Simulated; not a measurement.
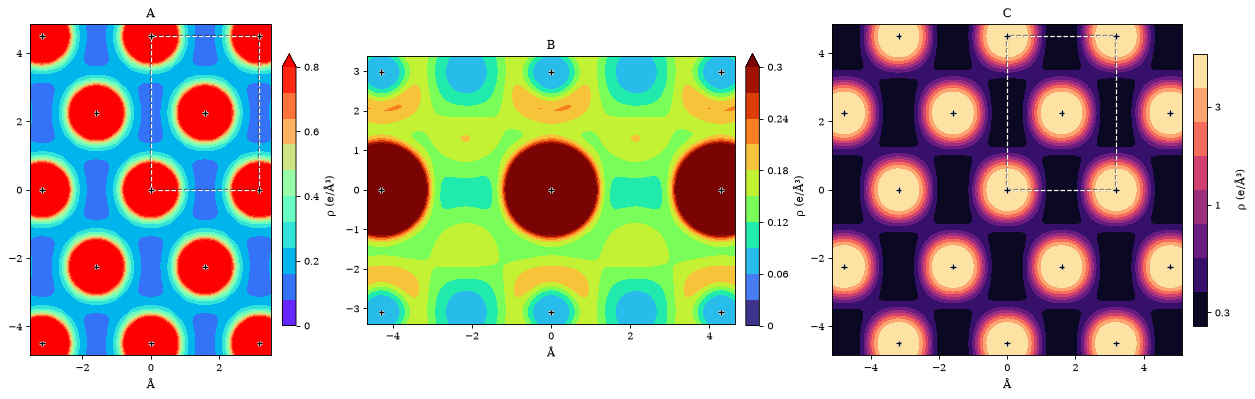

The valence pseudo-density of 3 systems, each on a plane through atoms (crosses mark nuclei in the plane).

These are results of Kohn-Sham DFT of a periodic cell, PBE, built-in PAW, not measurements.

System 1: W, the (11̄0) plane of the conventional cell. Space group Im-3m.

```
W
1.0
     3.18448    0.00000    0.00000
     0.00000    3.18448    0.00000
     0.00000    0.00000    3.18448
W
2
Direct
  0.00000 0.00000 0.00000
  0.50000 0.50000 0.50000
```

System 2: Zn, the (110) plane of the conventional cell. Space group Im-3m; a cell that goes back to a database of computed crystals (as listed there, or changed since), not necessarily the ambient phase; computed pressure about −2 GPa in this cell.

System 3: YbAl₃, the (101) plane of the conventional cell. Space group P1; a structure from a database of computed crystals, not necessarily the ambient phase; changed on purpose from its base cell (atoms moved at random by about 0.05 A); not relaxed (largest force 0.5 eV/Å); computed pressure about −3 GPa in this cell; no Hubbard U on the f states and no spin–orbit coupling; the program warned that a starting moment wasn't kept; spin-polarised, but the moments vanished.

**Which map belongs to which system?**

Panel A is system 2, Zn: the plane holds Zn. Zn–Zn (2.75 Å): the density is about 0.22 e/Å³ at the midpoint, with its minimum of 0.19 e/Å³ about 1.2 Å from Zn. Panel B is system 3, YbAl₃: the plane holds Yb and Al. Yb–Al (2.97 Å): ρ at the midpoint is about 0.17 e/Å³. Panel C is system 1, W: the plane holds W. W–W (2.76 Å): ρ at the midpoint is about 0.41 e/Å³.

Wall times: PBE cell relaxation, 3.4 s on 2 threads of Arm Neoverse N1; PBE single point (2 runs), 1.4 to 48 s each on one thread of Intel Xeon at 2.3 GHz. Launch command of the longest: `dft run input.yaml --threads 1 --pin off --max-ram 3584MiB --backend cpu --events-out ev --progress --plain --runs-dir out`. The times give a sense of scale, and aren't a controlled comparison. The hosts were shared with other jobs. The program was a development build.
